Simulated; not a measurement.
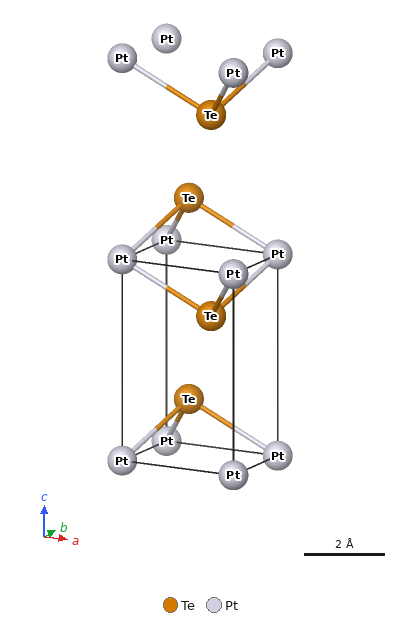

*The starting structure (ball-and-stick view of the cell of the calculation, repeated 1 × 1 × 2, seen slightly off an axis).*

Near neighbours in the crystal (not all of them lie inside the picture): Te has 3 Pt at 2.71 Å; Pt has 6 Te at 2.71 Å.

## Run report: PtTe2, geometry relaxation (part 1 of 2)

System: PtTe2 (P-3m1, 3 atoms in the cell).
Method: DFT, PBE, dispersion d3bj, plane waves, norm-conserving potentials, no spin polarisation.

The structure derives from an entry of the Crystallography Open Database.

**Input**
```yaml
crystal:
  lattice:
    - [4.0516027083, 0.0, 0.0]
    - [-2.0258013541, 3.5087908714, 0.0]
    - [0.0, 0.0, 5.1295197994]
  atoms:
    - { symbol: Te, position: [0.3333333333, 0.6666666667, 0.265697906] }
    - { symbol: Te, position: [0.6666666667, 0.3333333333, 0.734302094] }
    - { symbol: Pt, position: [0.0, 0.0, 0.0] }
kpoints:
  mp_grid: { grid: [12, 12, 8] }
hamiltonian:
  xc: pbe
  dispersion: d3bj
  pseudopotentials: { kind: nc, accuracy: standard }
scf:
  occupations: { method: gaussian, width: 0.1 }
output:
  forces: true
  eigenvalues: true
  stress: true
relax:
  adjacent_minimum: "off"
  f_tol: 0.005
  max_steps: 80
  cell: { stress_tol: 0.05 }
```

Hardware: 2 threads of Intel Xeon @ 2.50GHz (Skylake/Cascade Lake), 16 GiB of memory available, shared host.

Launch command:
```bash
dft run input.yaml --threads 2 --pin off --max-ram 5632MiB --backend cpu --events-out ev --progress --plain --runs-dir out
```

**What the program printed**
```
The last accepted step is kept in [file] (removed where the run ends without a failure and the disk answers)
Engine: dft, x86_64-unknown-linux-gnu
Pseudopotentials: kind: nc
Pseudopotential: Te, nc, valence charge 16, recommended cutoff 1120 eV (normal), Te.nc.paw (PseudoDojo's, or run here from an input of PseudoDojo's; its table is named by hamiltonian.pseudopotentials.accuracy)
Pseudopotential: Pt, nc, valence charge 18, recommended cutoff 1142.878222 eV (normal), Pt.nc.paw (PseudoDojo's, or run here from an input of PseudoDojo's; its table is named by hamiltonian.pseudopotentials.accuracy)
Functional definition: PBE
  parameter kappa = 0.804
  parameter beta = 0.06672455060314922
  exchange = pbe_x(kappa = kappa, mu = beta*pi^2/3)
  correlation = pbe_c(beta = beta)
Crystal: 3 atoms, lattice volume = 72.922 Å³
Basis set: ecut = 1142.878222 eV, 6401 PW (Γ), exchange–correlation on 90×90×120 points (8 copies of the dense FFT grid, shifted against one another)
Bands: 30, of which v1, the nominal top of the filled ones, is band 25 counted from 1 (24 counted from 0)
Symmetry: 12 space group operations
Space group: P-3m1 (ITA 164), of the structure as read, at distance tolerance 4.2e-5 Å
k-points: 131 of 1152
Non-local potential: Te, projectors of the file, l = 0: 3, l = 1: 2, l = 2: 2, l = 3: 2
Non-local potential: Pt, projectors of the file, l = 0: 2, l = 1: 2, l = 2: 2, l = 3: 2
Initial density: superposition of atomic densities (chi_scale 0.1, normalization cell, long waves kept (reshape's long-wave potential 0.00 eV rms))
Initial wavefunctions: pseudopotential atomic-orbital guess
Functional: x = pbe(κ = 0.804, μ = 0.2195149727645171), c = pbe(β = 0.06672455060314922)
SCF iter   1: F=—  HF=-9260.075618 eV  |F-HF|=—  |Δ(HF+E_count)|=         —  Δρ=8.11e-2  dr2=5.74e0  ethr=3.10e-3  ⟨swp⟩=6.1  Hψ=16649  notcnv=0
preconditioner: auto → Kerker (q_TF=auto, 2.562 Å⁻¹)  [metal: Δε(μ)=0.052 eV  Ē_g=8.729 eV  σ=0.100 eV  W_gap=0.29  n_scr=22 (ndim 8)  ℏωp=20.4 eV  f_vac=0.003  D(μ)=0.79/eV (n_scr^D=2)]
SCF iter   2: F=—  HF=-9259.130157 eV  |F-HF|=—  |Δ(HF+E_count)|=   9.45e-1  Δρ=1.70e-2  dr2=9.36e-2  ethr=3.10e-3  ⟨swp⟩=3.0  Hψ=9278  notcnv=0  defer=82
SCF iter   3: F=—  HF=-9259.130442 eV  |F-HF|=—  |Δ(HF+E_count)|=   2.85e-4  Δρ=9.88e-3  dr2=3.65e-2  ethr=1.87e-4  ⟨swp⟩=2.0  Hψ=4670  notcnv=0  defer=80
SCF iter   4: F=—  HF=-9259.132522 eV  |F-HF|=—  |Δ(HF+E_count)|=   2.08e-3  Δρ=9.57e-4  dr2=7.53e-4  ethr=7.30e-5  ⟨swp⟩=1.0  Hψ=3850  notcnv=0  defer=80
SCF iter   5: F=—  HF=-9259.132801 eV  |F-HF|=—  |Δ(HF+E_count)|=   2.79e-4  Δρ=3.82e-4  dr2=1.29e-4  ethr=1.51e-6  ⟨swp⟩=2.0  Hψ=7123  notcnv=0  defer=80
SCF iter   6: F=—  HF=-9259.132880 eV  |F-HF|=—  |Δ(HF+E_count)|=   7.91e-5  Δρ=1.06e-4  dr2=8.42e-6  ethr=2.58e-7  ⟨swp⟩=2.0  Hψ=5281  notcnv=0  defer=80
SCF iter   7: F=—  HF=-9259.132660 eV  |F-HF|=—  |Δ(HF+E_count)|=   2.19e-4  Δρ=3.47e-5  dr2=6.46e-7  ethr=1.68e-8  ⟨swp⟩=2.0  Hψ=6631  notcnv=0  defer=80
SCF iter   8: F=-9259.132661 eV  HF=-9259.132661 eV  |F-HF|=9.53e-9  |Δ(HF+E_count)|=   3.20e-7  Δρ=1.18e-5  dr2=8.35e-8  ethr=2.00e-10  ⟨swp⟩=10.2  Hψ=20150  notcnv=0
SCF 1 converged in 8 iterations: F = -9259.132661 eV  dr2 = 8.35e-8
relax step   1: F+E_penalty+E_count = -9259.13266080 eV  Δ(F+E_penalty+E_count) = +0.000e0 eV  max|allowed force component| = 1.281e-2 eV/Å  Δτ_max = 0.0000 Å  P = -0.412 GPa  Ω = 72.922 Å³  (8 SCF iters, dr2 threshold 1.00e-7 eV, accepted)
Crystal: 3 atoms, lattice volume = 71.296 Å³
Basis set: ecut = 1142.878222 eV, 6195 PW (Γ), exchange–correlation on 90×90×120 points (8 copies of the dense FFT grid, shifted against one another)
Initial density: handed on by an earlier stage of this run
Initial wavefunctions: those handed on with the density
iter 1 solved again at ethr=2.53e-6 eV; its pass at ethr=3.10e-3 eV (dr2=1.26e-3 eV) is discarded
SCF iter   1: F=—  HF=-9259.129532 eV  |F-HF|=—  |Δ(HF+E_count)|=         —  Δρ=1.55e-3  dr2=1.07e-3  ethr=2.53e-6  ⟨swp⟩=3.0  Hψ=24877  notcnv=0
preconditioner: auto → Kerker (q_TF=auto, 2.572 Å⁻¹)  [metal: Δε(μ)=0.008 eV  Ē_g=9.006 eV  σ=0.100 eV  W_gap=0.04  n_scr=22 (ndim 8)  ℏωp=20.6 eV  f_vac=0.006  D(μ)=1.36/eV (n_scr^D=8)]
SCF iter   2: F=—  HF=-9259.129431 eV  |F-HF|=—  |Δ(HF+E_count)|=   1.00e-4  Δρ=8.66e-4  dr2=2.40e-4  ethr=2.15e-6  ⟨swp⟩=1.2  Hψ=3965  notcnv=0
SCF iter   3: F=—  HF=-9259.129224 eV  |F-HF|=—  |Δ(HF+E_count)|=   2.07e-4  Δρ=2.32e-4  dr2=4.95e-5  ethr=4.79e-7  ⟨swp⟩=2.6  Hψ=7130  notcnv=0
SCF iter   4: F=—  HF=-9259.129224 eV  |F-HF|=—  |Δ(HF+E_count)|=   7.54e-7  Δρ=5.49e-5  dr2=1.69e-6  ethr=9.90e-8  ⟨swp⟩=2.0  Hψ=4849  notcnv=0
SCF iter   5: F=-9259.129224 eV  HF=-9259.129224 eV  |F-HF|=2.78e-9  |Δ(HF+E_count)|=   5.66e-7  Δρ=1.05e-5  dr2=1.06e-7  ethr=6.00e-10  ⟨swp⟩=7.1  Hψ=19303  notcnv=0
SCF 2 converged in 5 iterations: F = -9259.129224 eV  dr2 = 1.06e-7
relax step   2: F+E_penalty+E_count = -9259.12922418 eV  Δ(F+E_penalty+E_count) = +3.437e-3 eV  max|allowed force component| = 1.342e-1 eV/Å  Δτ_max = 0.0300 Å  P = +0.729 GPa  Ω = 71.296 Å³  energy of the carried Pulay correction = +2.737e-4 eV  (5 SCF iters, dr2 threshold 3.00e-7 eV, rejected (line search))
Crystal: 3 atoms, lattice volume = 72.367 Å³
Basis set: ecut = 1142.878222 eV, 6365 PW (Γ), exchange–correlation on 90×90×120 points (8 copies of the dense FFT grid, shifted against one another)
iter 1 solved again at ethr=8.77e-7 eV; its pass at ethr=3.10e-3 eV (dr2=4.39e-4 eV) is discarded
SCF iter   1: F=—  HF=-9259.134210 eV  |F-HF|=—  |Δ(HF+E_count)|=         —  Δρ=1.14e-3  dr2=4.71e-4  ethr=8.77e-7  ⟨swp⟩=2.5  Hψ=23532  notcnv=0
preconditioner: auto → Kerker (q_TF=auto, 2.565 Å⁻¹)  [metal: Δε(μ)=0.010 eV  Ē_g=8.976 eV  σ=0.100 eV  W_gap=0.06  n_scr=22 (ndim 8)  ℏωp=20.5 eV  f_vac=0.009  D(μ)=1.38/eV (n_scr^D=8)]
SCF iter   2: F=—  HF=-9259.134182 eV  |F-HF|=—  |Δ(HF+E_count)|=   2.77e-5  Δρ=6.38e-4  dr2=1.28e-4  ethr=8.77e-7  ⟨swp⟩=1.0  Hψ=3930  notcnv=0
SCF iter   3: F=—  HF=-9259.134187 eV  |F-HF|=—  |Δ(HF+E_count)|=   5.37e-6  Δρ=1.37e-4  dr2=1.73e-5  ethr=2.55e-7  ⟨swp⟩=2.6  Hψ=6646  notcnv=0
SCF iter   4: F=—  HF=-9259.134196 eV  |F-HF|=—  |Δ(HF+E_count)|=   8.96e-6  Δρ=3.93e-5  dr2=7.89e-7  ethr=3.46e-8  ⟨swp⟩=2.0  Hψ=4898  notcnv=0
SCF iter   5: F=—  HF=-9259.133978 eV  |F-HF|=—  |Δ(HF+E_count)|=   2.18e-4  Δρ=1.24e-5  dr2=1.09e-7  ethr=1.58e-9  ⟨swp⟩=2.0  Hψ=7195  notcnv=0
SCF iter   6: F=—  HF=-9259.133978 eV  |F-HF|=—  |Δ(HF+E_count)|=   4.84e-8  Δρ=4.12e-6  dr2=2.39e-8  ethr=2.18e-10  ⟨swp⟩=2.0  Hψ=5168  notcnv=0
SCF iter   7: F=—  HF=-9259.133978 eV  |F-HF|=—  |Δ(HF+E_count)|=   1.08e-8  Δρ=1.51e-6  dr2=3.03e-9  ethr=4.78e-11  ⟨swp⟩=2.0  Hψ=5451  notcnv=0
SCF iter   8: F=—  HF=-9259.133978 eV  |F-HF|=—  |Δ(HF+E_count)|=  5.15e-10  Δρ=6.32e-7  dr2=2.55e-10  ethr=6.06e-12  ⟨swp⟩=2.0  Hψ=6714  notcnv=0
SCF iter   9: F=-9259.133978 eV  HF=-9259.133978 eV  |F-HF|=9.09e-12  |Δ(HF+E_count)|=  4.73e-11  Δρ=1.65e-7  dr2=2.83e-11  ethr=1.00e-12  ⟨swp⟩=5.9  Hψ=24044  notcnv=0
SCF 3 converged in 9 iterations: F = -9259.133978 eV  dr2 = 2.83e-11
relax step   3: F+E_penalty+E_count = -9259.13397822 eV  Δ(F+E_penalty+E_count) = -1.317e-3 eV  max|allowed force component| = 6.850e-3 eV/Å  Δτ_max = 0.0068 Å  P = +0.027 GPa  Ω = 72.367 Å³  energy of the carried Pulay correction = +9.282e-5 eV  (9 SCF iters, accepted)
Crystal: 3 atoms, lattice volume = 72.295 Å³
Basis set: ecut = 1142.878222 eV, 6377 PW (Γ), exchange–correlation on 90×90×120 points (8 copies of the dense FFT grid, shifted against one another)
iter 1 solved again at ethr=4.00e-7 eV; its pass at ethr=3.10e-3 eV (dr2=2.00e-4 eV) is discarded
SCF iter   1: F=—  HF=-9259.134298 eV  |F-HF|=—  |Δ(HF+E_count)|=         —  Δρ=1.35e-4  dr2=6.12e-6  ethr=4.00e-7  ⟨swp⟩=3.0  Hψ=22126  notcnv=0
preconditioner: auto → Kerker (q_TF=auto, 2.566 Å⁻¹)  [metal: Δε(μ)=0.005 eV  Ē_g=8.973 eV  σ=0.100 eV  W_gap=0.03  n_scr=22 (ndim 8)  ℏωp=20.5 eV  f_vac=0.008  D(μ)=1.37/eV (n_scr^D=8)]
SCF iter   2: F=—  HF=-9259.134081 eV  |F-HF|=—  |Δ(HF+E_count)|=   2.16e-4  Δρ=7.63e-5  dr2=2.77e-6  ethr=1.22e-8  ⟨swp⟩=2.0  Hψ=4255  notcnv=0
SCF iter   3: F=—  HF=-9259.134081 eV  |F-HF|=—  |Δ(HF+E_count)|=   3.34e-9  Δρ=2.37e-5  dr2=5.57e-7  ethr=5.54e-9  ⟨swp⟩=2.4  Hψ=5490  notcnv=0
SCF iter   4: F=—  HF=-9259.134081 eV  |F-HF|=—  |Δ(HF+E_count)|=   8.91e-8  Δρ=9.37e-6  dr2=1.14e-7  ethr=1.11e-9  ⟨swp⟩=2.1  Hψ=5772  notcnv=0
SCF iter   5: F=-9259.134081 eV  HF=-9259.134081 eV  |F-HF|=2.69e-10  |Δ(HF+E_count)|=  6.66e-10  Δρ=3.38e-6  dr2=1.03e-8  ethr=4.60e-11  ⟨swp⟩=4.1  Hψ=18600  notcnv=0
SCF 4 converged in 5 iterations: F = -9259.134081 eV  dr2 = 1.03e-8
relax step   4: F+E_penalty+E_count = -9259.13408138 eV  Δ(F+E_penalty+E_count) = -1.032e-4 eV  max|allowed force component| = 3.586e-3 eV/Å  Δτ_max = 0.0017 Å  P = +0.011 GPa  Ω = 72.295 Å³  energy of the carried Pulay correction = +1.048e-4 eV  (5 SCF iters, dr2 threshold 2.30e-8 eV, accepted)
Initial wavefunctions: pseudopotential atomic-orbital guess (no wavefunctions were taken with the density)
iter 1 solved again at ethr=1.35e-7 eV; its pass at ethr=3.10e-3 eV (dr2=6.76e-5 eV) is discarded
SCF iter   1: F=—  HF=-9259.134199 eV  |F-HF|=—  |Δ(HF+E_count)|=         —  Δρ=2.00e-5  dr2=2.26e-8  ethr=1.35e-7  ⟨swp⟩=3.0  Hψ=28568  notcnv=0
eigensolver tolerance schedule: the retry pair's looser diagonalisation over-reported the residual by 2987.78 of it (diagonalisation noise at 0.15 of the residual, at the tolerance the schedule requests for it); recorded, not acted on — ethr = c·dr2/N_el stays at c = 1.0e-1
preconditioner: auto → Kerker (q_TF=auto, 2.566 Å⁻¹)  [metal: Δε(μ)=0.005 eV  Ē_g=8.974 eV  σ=0.100 eV  W_gap=0.03  n_scr=22 (ndim 8)  ℏωp=20.5 eV  f_vac=0.008  D(μ)=1.37/eV (n_scr^D=8)]
SCF iter   2: F=—  HF=-9259.133988 eV  |F-HF|=—  |Δ(HF+E_count)|=   2.11e-4  Δρ=1.06e-5  dr2=8.94e-9  ethr=4.53e-11  ⟨swp⟩=3.1  Hψ=9981  notcnv=0
SCF iter   3: F=—  HF=-9259.133988 eV  |F-HF|=—  |Δ(HF+E_count)|=   8.61e-9  Δρ=1.26e-6  dr2=1.54e-9  ethr=1.79e-11  ⟨swp⟩=2.8  Hψ=7103  notcnv=0
SCF iter   4: F=—  HF=-9259.133988 eV  |F-HF|=—  |Δ(HF+E_count)|=  2.62e-10  Δρ=7.31e-7  dr2=7.44e-10  ethr=3.08e-12  ⟨swp⟩=2.0  Hψ=5537  notcnv=0
SCF iter   5: F=—  HF=-9259.133988 eV  |F-HF|=—  |Δ(HF+E_count)|=  1.40e-10  Δρ=3.47e-7  dr2=1.43e-10  ethr=1.49e-12  ⟨swp⟩=2.0  Hψ=5012  notcnv=0
SCF iter   6: F=-9259.133988 eV  HF=-9259.133988 eV  |F-HF|=3.64e-12  |Δ(HF+E_count)|=  3.09e-11  Δρ=1.54e-7  dr2=9.25e-12  ethr=1.00e-12  ⟨swp⟩=6.2  Hψ=22025  notcnv=0
SCF 5 converged in 6 iterations: F = -9259.133988 eV  dr2 = 9.25e-12
relax step   5: F+E_penalty+E_count = -9259.13398781 eV  Δ(F+E_penalty+E_count) = +9.357e-5 eV  max|allowed force component| = 3.592e-3 eV/Å  Δτ_max = 0.0000 Å  P = +0.008 GPa  Ω = 72.295 Å³  stress off target by 2.03e-2 GPa  SCF on the basis re-selected at this cell (its energy is not comparable with the rows above)  (6 SCF iters)
```

Run time: the run behind this (3 atoms in its input) took 3.5 min of wall time on 2 threads of Intel Xeon Platinum 8259CL (Skylake/Cascade Lake). The machine was shared, and the program was a development build.
